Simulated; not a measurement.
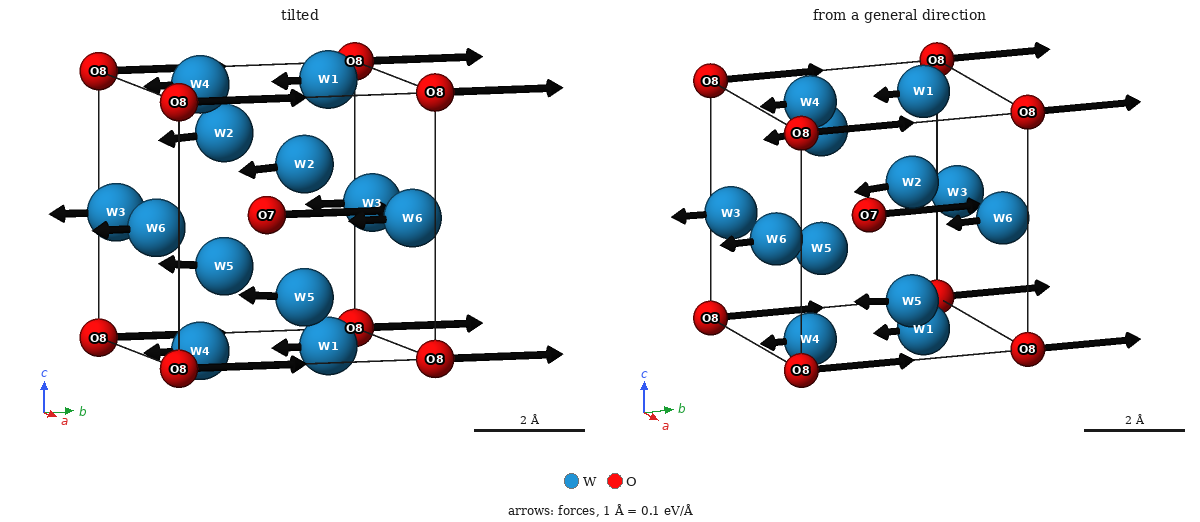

A spheres-only rendering, viewed slightly off an axis and from a general direction. Lines trace the edges of the simulation cell. The arrows are the computed forces on the atoms.

System: W$_{3}$O. Theory: DFT PBE, scalar-relativistic, plane waves, PAW. Numerical settings: a 420 eV plane-wave basis, the zone sampled with 8×8×8 points, Gaussian smearing of 0.15 eV, no spin polarisation.

Do the forces show a relaxed structure?

Answer. No. The atoms still feel forces of up to about 0.21 eV/Å, far above a usual threshold of 0.01 to 0.03 eV/Å.

Name the atom under the greatest force.

Answer. O7 and O8, about 0.21 eV/Å.

List the mean force on each species.

Answer. Mean magnitudes: about W 0.071 eV/Å, O 0.21 eV/Å.

The initial geometry was a structure listed in the Materials Project. The cell was then strained or its atoms displaced on purpose. It was the input of a calculation with the program.

Time and hardware: the PBE single point behind this (8 atoms in its input) took 58 s of wall time on 2 threads of AMD EPYC (Zen 3), with a peak memory of 0.63 GiB. The host was shared, so the time is rough. The program was a development build.
